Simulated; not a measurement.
## Single-point calculation of Ti2O3 (part 1 of 3)

The run: single-point calculation of Ti2O3 (Pnma, 20 atoms in the cell). Method and program: DFT PBEsol, scalar-relativistic, plane waves, PAW, spin-polarised.

The structure derives from a Materials Project entry. Figures and captions count atoms from 1; the log counts them from 0 in places.

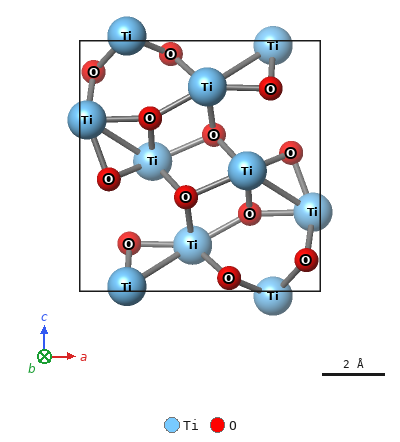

Fig. 1: The structure (ball-and-stick view of the cell of the calculation, along the b axis). An atom can appear more than once, as a periodic image.

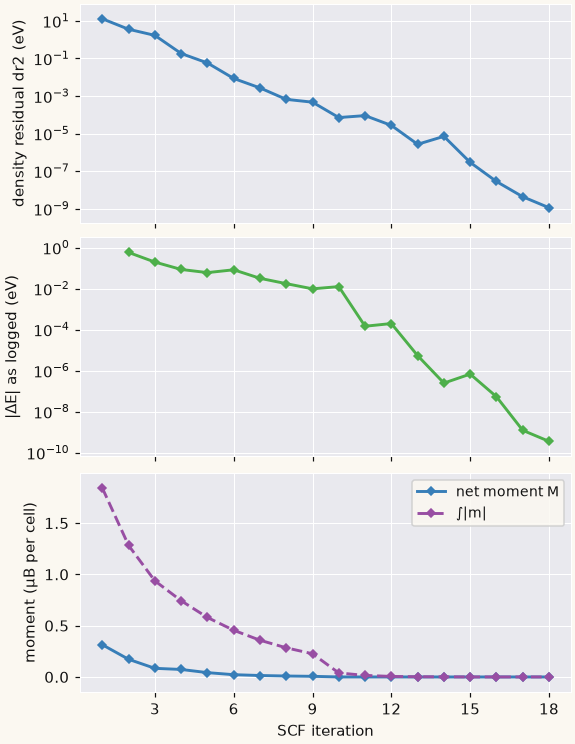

Fig. 2: Convergence of the self-consistent field: density residual dr2, size of the energy change and magnetic moment against the SCF iteration. The residual comes down, with one marked jump up, by a factor of about 2.5, at step 14. The net moment goes from 0.3 to 0.0 μB per cell, and ∫|m| falls to zero.

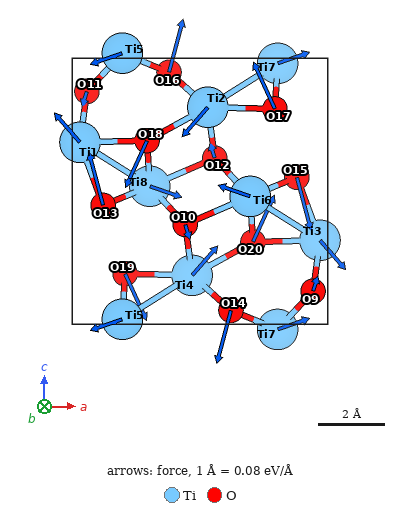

Fig. 3: Forces on the atoms as blue arrows (ball-and-stick view of the cell of the calculation, along the b axis; atoms are numbered from 1 in the order of the input). The largest act on O13, O14, O15, O16 (0.14 eV/Å); O17, O18, O19, O20 (0.13 eV/Å); Ti1, Ti2, Ti3, Ti4 (0.10 eV/Å); Ti5, Ti6, Ti7, Ti8 (0.09 eV/Å), among others. The geometry is not a stationary point of this energy.

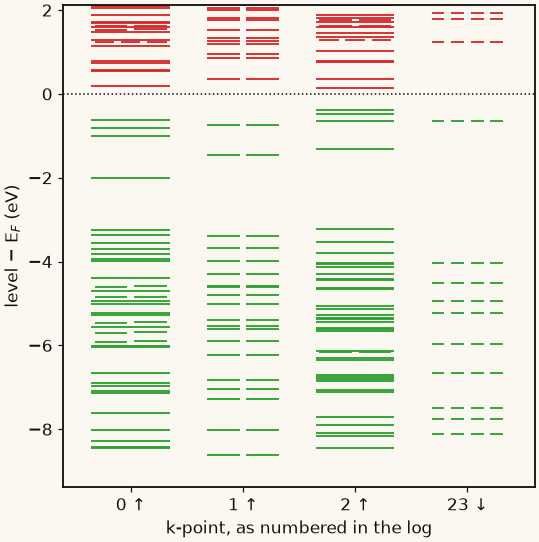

Fig. 4: Kohn–Sham levels near the Fermi level (dotted) at the few k-points that the log prints; levels within 0.02 eV of each other stand side by side. Among these points the highest filled and lowest empty levels are 0.52 eV apart; the gap on the full mesh, 0.28 eV, has an edge at a point that isn't printed.

The input and output of the run follow.

Input file:
```yaml
crystal:
  lattice:
    - [7.82893291, 0.0, 0.0]
    - [0.0, 2.83804573, 0.0]
    - [0.0, 0.0, 8.14506917]
  atoms:
    - { symbol: Ti, position: [0.0306915, 0.25, 0.68406652], spin: 1.0 }
    - { symbol: Ti, position: [0.5306915, 0.25, 0.81593348], spin: 1.0 }
    - { symbol: Ti, position: [0.9693085, 0.75, 0.31593348], spin: 1.0 }
    - { symbol: Ti, position: [0.4693085, 0.75, 0.18406652], spin: 1.0 }
    - { symbol: Ti, position: [0.19644656, 0.25, 0.01908387], spin: 1.0 }
    - { symbol: Ti, position: [0.69644656, 0.25, 0.48091613], spin: 1.0 }
    - { symbol: Ti, position: [0.80355344, 0.75, 0.98091613], spin: 1.0 }
    - { symbol: Ti, position: [0.30355344, 0.75, 0.51908387], spin: 1.0 }
    - { symbol: O, position: [0.94218755, 0.25, 0.12451593] }
    - { symbol: O, position: [0.44218755, 0.25, 0.37548407] }
    - { symbol: O, position: [0.05781245, 0.75, 0.87548407] }
    - { symbol: O, position: [0.55781245, 0.75, 0.62451593] }
    - { symbol: O, position: [0.12118169, 0.25, 0.44716632] }
    - { symbol: O, position: [0.62118169, 0.25, 0.05283368] }
    - { symbol: O, position: [0.87881831, 0.75, 0.55283368] }
    - { symbol: O, position: [0.37881831, 0.75, 0.94716632] }
    - { symbol: O, position: [0.7930509, 0.25, 0.80952809] }
    - { symbol: O, position: [0.2930509, 0.25, 0.69047191] }
    - { symbol: O, position: [0.2069491, 0.75, 0.19047191] }
    - { symbol: O, position: [0.7069491, 0.75, 0.30952809] }
basis:
  ecutwfc: 420
kpoints:
  mp_grid: { grid: [4, 6, 2] }
hamiltonian:
  xc: pbesol
scf:
  occupations: { method: gaussian, width: 0.1 }
  lower_state_search: "off"
output:
  forces: true
  stress: true
  eigenvalues: true
  populations: true
magnetization:
  spin_polarized: true
```

Launch command:
```bash
dft run input.yaml --threads 4 --pin off --max-ram 10240MiB --backend cpu --events-out ev --progress --plain --runs-dir out
```

What the program printed:
```
Engine: dft, x86_64-unknown-linux-gnu
Pseudopotentials: kind: paw
Pseudopotential: Ti, paw, valence charge 12, recommended cutoff 420 eV (normal), Ti.paw
Pseudopotential: O, paw, valence charge 6, recommended cutoff 420 eV (normal), O.paw
Functional definition: PBEsol
  exchange = pbesol_x
  correlation = pbesol_c
Crystal: 20 atoms, lattice volume = 180.974 Å³
Basis set: ecut = 420 eV, 3549 PW (Γ), exchange–correlation on 108×40×120 points (8 copies of the dense FFT grid, shifted against one another)
Bands: 108, of which v1, the nominal top of the filled ones, is band 84 counted from 1 (83 counted from 0)
Symmetry: 8 space group operations
Space group: Pnma (ITA 62), of the structure as read, at distance tolerance 5.7e-5 Å
Magnetic group: BNS 62.441 (UNI 539), of the structure as read, at distance tolerance 5.7e-5 Å
k-points: 24 of 48
Non-local potential: Ti, projectors of the file, l = 0: 3, l = 1: 2, l = 2: 3, l = 3: 1
Non-local potential: O, projectors of the file, l = 0: 2, l = 1: 2, l = 2: 1
PAW form: soft (Blöchl's): semilocal exchange-correlation on the pseudo side does not see the compensation charge
PAW frozen core: Ti, regenerated for the run's functional, and the local potential with it (the file was generated under x = pbe(κ = 0.804, μ = 0.2195149727645171), c = pbe(β = 0.06672455060314922))
PAW frozen core: O, regenerated for the run's functional, and the local potential with it (the file was generated under x = pbe(κ = 0.804, μ = 0.2195149727645171), c = pbe(β = 0.06672455060314922))
PAW one-centre angular grid: Ti, 590 points (default); XC on 64 Gauss nodes
PAW one-centre angular grid: O, 110 points (default); XC on 64 Gauss nodes
Initial density: superposition of atomic densities (chi_scale 0.1, normalization cell, long waves kept (reshape's long-wave potential 0.05 eV rms))
Starting moments: Σ|m| = 8 μB on 8 of 20 sites
Initial wavefunctions: pseudopotential atomic-orbital guess
Functional: x = pbesol(κ = 0.804, μ = 0.12345679012345678), c = pbesol(β = 0.046)
```

Run time: the PBEsol single point behind this (20 atoms in its input) took 60 s on 4 threads of Intel Xeon at 2.5 GHz (Skylake/Cascade Lake), with a peak memory of 1.2 GiB. The host was shared, so the time is rough. The program was a development build.
